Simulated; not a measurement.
# BAs: what the fields show

```
B As
1.0
    -2.38389    4.76779   -2.38389
    -2.38389    0.00000    2.38389
     5.16510    3.97315    5.16510
B As
6 6
Direct
  0.63195 0.50000 0.79170
  0.13195 0.00000 0.79170
  0.90973 0.50000 0.45837
  0.40973 0.00000 0.45837
  0.68751 0.00000 0.12503
  0.18751 0.50000 0.12503
  0.81251 0.00000 0.87503
  0.31251 0.50000 0.87503
  0.59028 0.50000 0.54170
  0.09028 0.00000 0.54170
  0.86806 0.50000 0.20837
  0.36806 0.00000 0.20837
```

Space group Cm; not relaxed (largest force 1.7 eV/Å).

Theory: DFT PBEsol, scalar-relativistic, plane waves, PAW.

The density is the valence pseudo-density of a PAW calculation; it isn't the true density close to the nuclei.

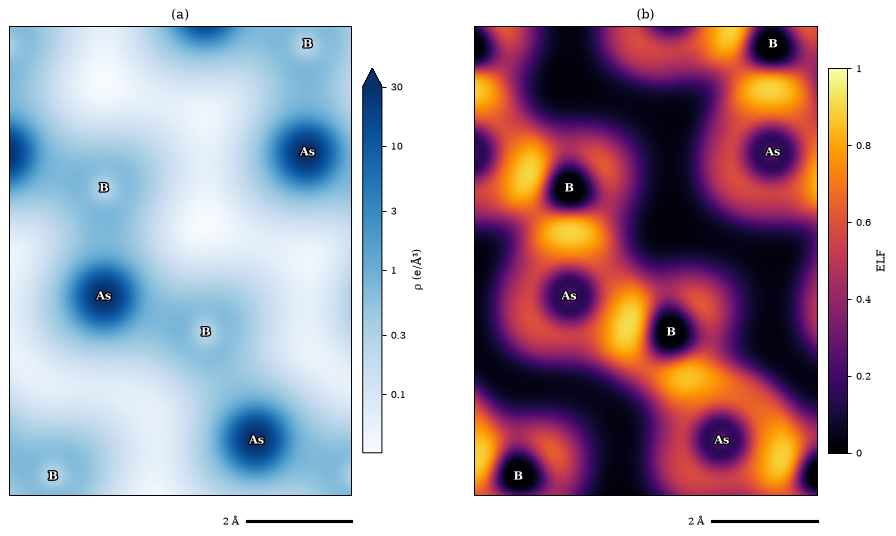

Figure 1. (a) valence charge density (pseudo); (b) ELF on the (010) plane of the conventional cell.

Read the bonding off the picture.

Answer.
- The plane passes through B and As nuclei.
- B–As (2.06 Å): ρ at the midpoint is about 0.78 e/Å³; the ELF peaks at about 0.90 between the atoms.
- B–As (2.28 Å): the density is about 0.55 e/Å³ at the midpoint; the ELF peaks at about 0.85 between the atoms.
- Between the atoms the lowest density in this plane is 0.03 e/Å³.

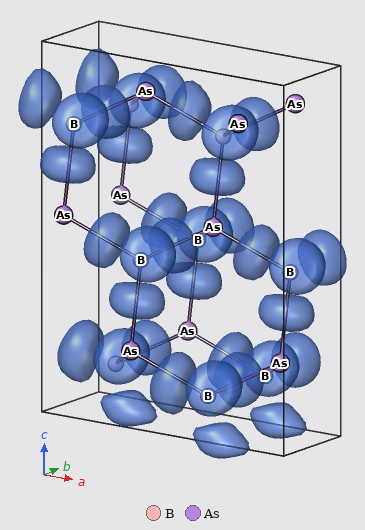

Figure 2. Isosurface of the ELF at 0.7 (blue), seen slightly off an axis. Only the valence region is drawn (cores and ρ < 0.01 e/Å³ removed). Sticks mark near contacts.

Where are the electrons localised?

Answer. At this value the surface marks out 24 regions between bonded As–B atoms, counted in one cell of 12 atoms. Regions shared between cells count once.

Does the calculation give a band gap?

Answer. It has no gap at the Fermi level in this calculation.

Run time: the PBEsol single point behind this (6 atoms in its input) took 32 s of wall time on 2 threads of Arm Neoverse V2, with a peak memory of 0.66 GiB. Launch command: `dft run input.yaml --threads 2 --pin off --max-ram 4096MiB --backend cpu --events-out ev --progress --plain --runs-dir out`. The host was shared, and the program was a development build.
